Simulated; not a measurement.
Ga$_{2}$S$_{3}$

Input

```
crystal:
  lattice:
    - [-1.8378747297, 5.5644619376, 2.6798643515]
    - [1.8378747297, -5.5644619376, 2.6798643515]
    - [1.8378747297, 5.5644619376, -2.6798643515]
  atoms:
    - { symbol: Ga, position: [0.1662744387, 0.0070104298, 0.1592640089] }
    - { symbol: Ga, position: [0.847746421, 0.0070104298, 0.8407359911] }
    - { symbol: S, position: [0.9083786354, 0.242432194, 0.6659464414] }
    - { symbol: S, position: [0.5764857526, 0.242432194, 0.3340535586] }
    - { symbol: S, position: [0.2511137624, 0.2511137624, 0.0] }
kpoints:
  mp_grid: { grid: [4, 4, 4] }
hamiltonian:
  xc: hse06
scf:
  occupations: { method: fixed }
  n_extra_bands: 5
output:
  forces: true
  stress: true
  eigenvalues: true
  write_density: true
  write_potential: true
  elf: true
  volumetric_format: npy
```

Launched as:

```sh
dft run input.yaml --threads 4 --pin off --max-ram 4608MiB --backend cpu --events-out ev --progress --plain --runs-dir out
```

Below, planes, directions and counts refer to the conventional cell (a = 3.68 Å, b = 11.13 Å, c = 5.36 Å, α = 90.00°, β = 90.00°, γ = 90.00°).

Space group Imm2; a cell that goes back to a database of computed crystals (as listed there, or changed since), not necessarily the ambient phase; started from the database structure prototype, which need not be the ambient phase.

All numbers below come from DFT, HSE06, plane waves, PAW.

Predict the valence pseudo-density and electron localisation function between the atoms.

Answer. Ga–S (2.32 Å): the density is about 0.57 e/Å³ at the midpoint; the ELF peaks at about 0.90 in the valence shell of S, 0.8 Å from its nucleus, and is about 0.70 at the midpoint.

Does the calculation make it a metal, or give it a gap?

Answer. It is gapped, with a Kohn–Sham gap of 2.6 eV at the computed k-points (the band edges may lie off the mesh, which would make the gap smaller).

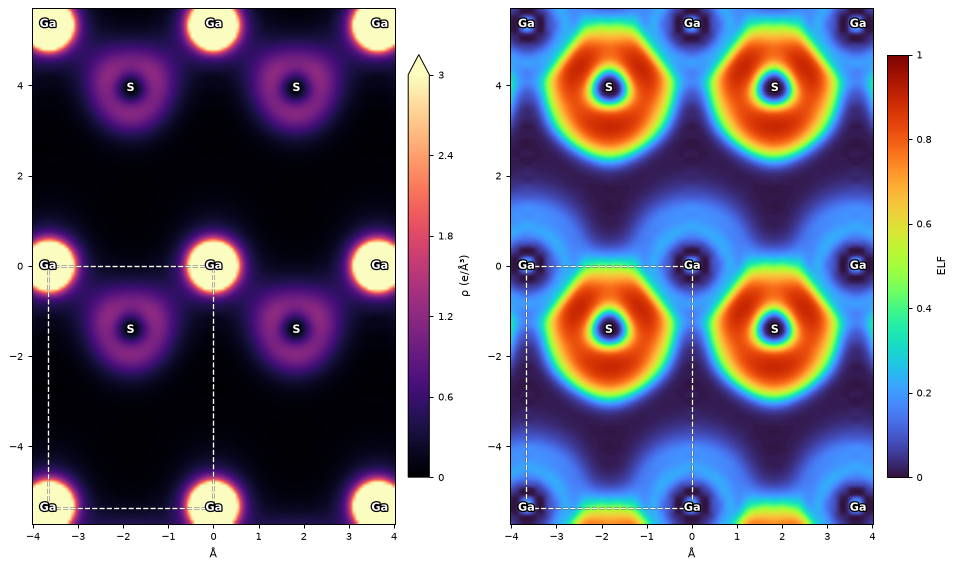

Computed valence pseudo-density and electron localisation function on the (010) plane of the conventional cell, in this order. 

In a PAW calculation such maps are meaningful between the atoms, not at the nuclei.

The HSE06 single point behind this (5 atoms in its input) took 66 s (wall time) on 4 threads of Arm Neoverse N1, with a peak memory of 1.9 GiB. The host was shared with other jobs. The program was a development build.
